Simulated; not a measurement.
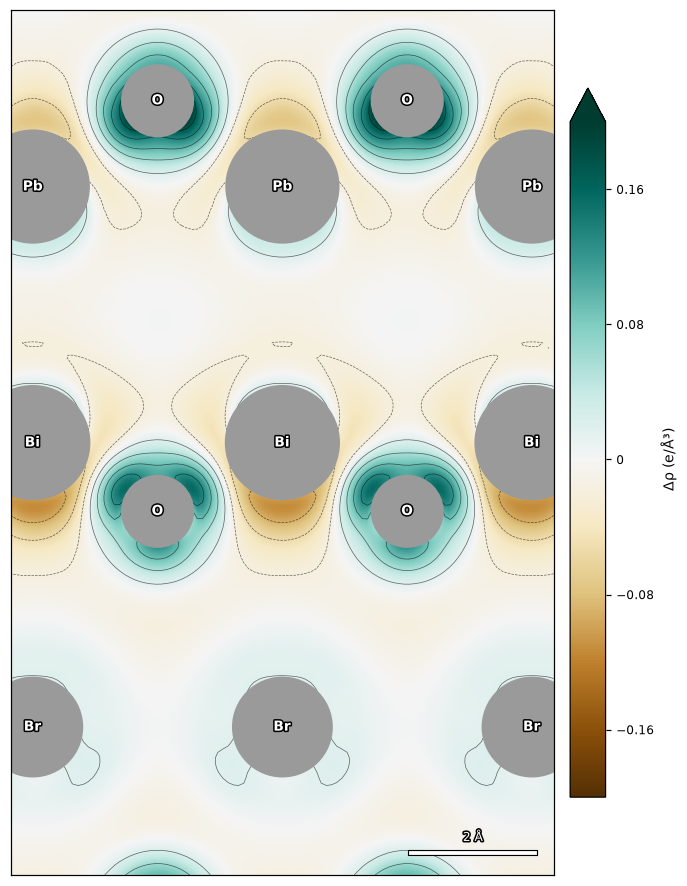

Figure. BiPbBrO2. Deformation density (self-consistent density less superposed neutral spherical atoms): a map on the (010) plane of the conventional cell, with grey discs over the atomic cores. Cores are masked to 0.9 Å (Bi), 0.9 Å (Pb), 0.8 Å (Br) and 0.6 Å (O).

Space group I4mm; not relaxed (largest force 0.7 eV/Å); the calculation finds a residual pressure of about −6 GPa at this fixed cell. The cell comes from a database of computed structures, not from a measurement.

Method: DFT LDA, scalar-relativistic, plane waves, PAW.

In a PAW calculation such maps are meaningful between the atoms, not at the nuclei.

Where does charge go when the atoms form this crystal?

Answer. Bi–O (2.29 Å): Δρ is about zero at the midpoint (close to a masked core, so read it with care). O–Pb (2.43 Å): Δρ is about zero at the midpoint, so little or no bond charge builds up halfway. Over the whole cell, outside the masked cores, the largest gain lies at the edge of the masked core of O, and the largest loss, 0.11 e/Å³, lies 1.0 Å from a bismuth nucleus. The rearranged charge, half the integral of |Δρ|, is about 0.25 e an atom. Bader charges: Bi +1.72, Pb +1.24, Br −0.66 and O −1.15 e.

Metal or insulator at this level?

Answer. It is gapped, with a Kohn–Sham gap of 1.7 eV on the k-point mesh.

Timing: the run behind this (5 atoms in its input) needed 47 s on 2 threads of Arm Neoverse N1, with a peak memory of 0.44 GiB. Command: `dft run input.yaml --threads 2 --pin off --max-ram 4096MiB --backend cpu --events-out ev --progress --plain --runs-dir out`. The host was shared, and the program was a development build.
